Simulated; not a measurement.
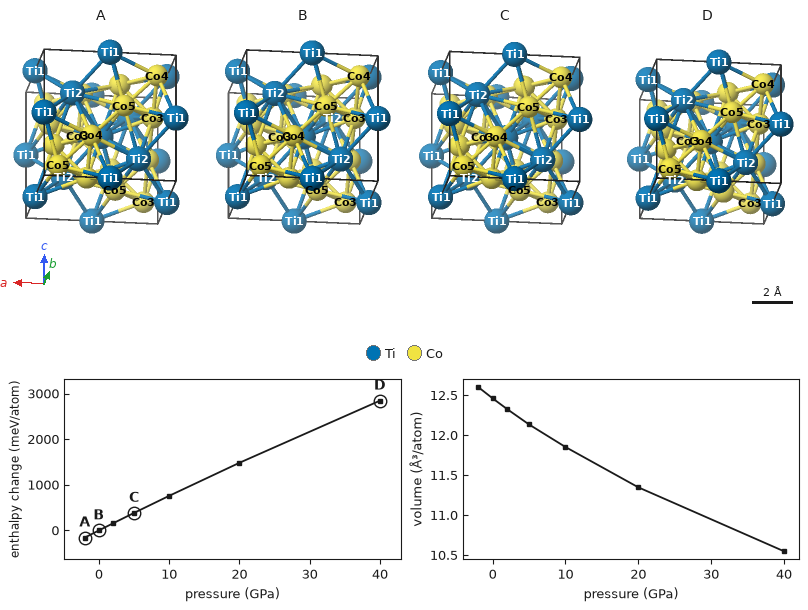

Members of a series of calculations on crystalline TiCo2 (set up in Fd-3m), marked on the first curve. A ball-and-stick model of the conventional cell (4 times the calculation's cell), seen from a free direction. Lengths and directions refer to the drawn axes.

Theory: DFT r2SCAN, scalar-relativistic, plane waves, PAW. Set-up: plane-wave cutoff 500 eV; k-point mesh 10 × 10 × 10; occupations gaussian; smearing width 0.1 eV; collinear spin.

How does the crystal respond to pressure?

Answer. The structure is relaxed at several pressures. A (pressure −2.0 GPa): enthalpy change −156 meV/atom, volume 12.60 Å³ per atom. B (pressure 0.0 GPa): enthalpy change 0.0 meV/atom, volume 12.46 Å³ per atom. C (pressure 5.0 GPa): enthalpy change 384 meV/atom, volume 12.13 Å³ per atom. D (pressure 40.0 GPa): enthalpy change 2845 meV/atom, volume 10.55 Å³ per atom. The rest compares A with D. The volume changes by −16.3 %, with a = b = c 6.713 → 6.326 Å (−5.8 %). Some distances before and after: Ti–Ti 2.907 → 2.739 Å, Co–Ti 2.783 → 2.623 Å, Co–Co 2.373 → 2.237 Å.

Time and hardware: 7 of the runs behind this (inputs of 6 atoms) took 3.8 to 8.3 min of wall time each (median 4.6 min), on one thread of AMD EPYC 7R43 (Zen 3) or virtual AMD Turin (Zen 5). Of these: r2SCAN cell relaxation, 8.3 min. The hosts were shared, so the times are rough. The program was a development build.
